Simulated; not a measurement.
Start from this file.

```
CELL_PARAMETERS angstrom
7.56288 0.00000 0.00000
0.00000 4.36793 0.00000
-2.51226 0.00000 7.13044
ATOMIC_POSITIONS crystal
K 0.77440 0.50000 0.72569
K 0.75010 0.00000 0.25000
C 0.50010 0.00000 0.50000
C 0.50010 0.50000 0.00000
K 0.27440 0.00000 0.72569
K 0.25010 0.50000 0.25000
C 0.00010 0.50000 0.50000
C 0.00010 0.00000 0.00000
```

Say what kind of structure these coordinates give.

Answer. The solid is KC. The symmetry is that of Cm (No. 8), on a base-centred monoclinic lattice. The cell has 8 atoms, namely 4 K, 4 C. The polyhedra are KC6 octahedra; they share corners and edges. Around each K lie six C in a distorted octahedral arrangement at 2.79 to 3.39 Å. Each C has six K in a distorted octahedral arrangement at 2.79 to 3.39 Å. The bonds build a three-dimensional framework.

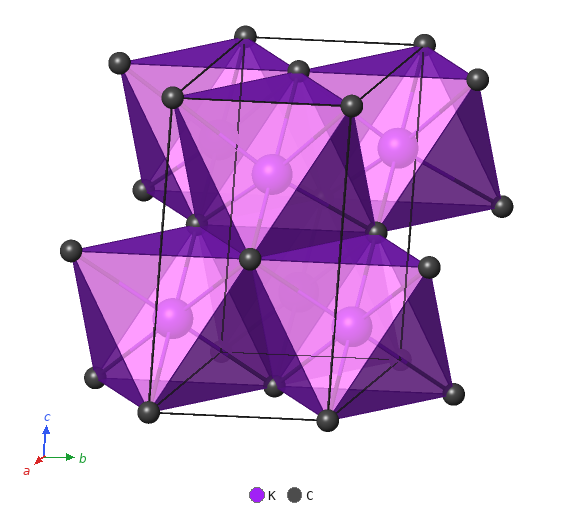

The crystal in a polyhedral representation, seen slightly off an axis. Atoms at the boundary of the conventional unit cell (the box) are drawn once for each face, edge or corner they touch. Some neighbours outside the box are added. Colours: potassium purple, carbon dark grey.

Starting structure: a structure listed in the Materials Project. The cell was then strained or its atoms displaced on purpose. The program was used for an electronic-structure calculation on it.

The PBE single point behind this (4 atoms in its input) took 2.6 min of wall time on one thread of AMD EPYC 7R13 (Zen 3), with a peak memory of 1.3 GiB. The command was `dft run input.yaml --threads 1 --pin off --max-ram 2560MiB --backend cpu --events-out ev --progress --plain --runs-dir out`. The host was shared with other jobs. The program was a development build.
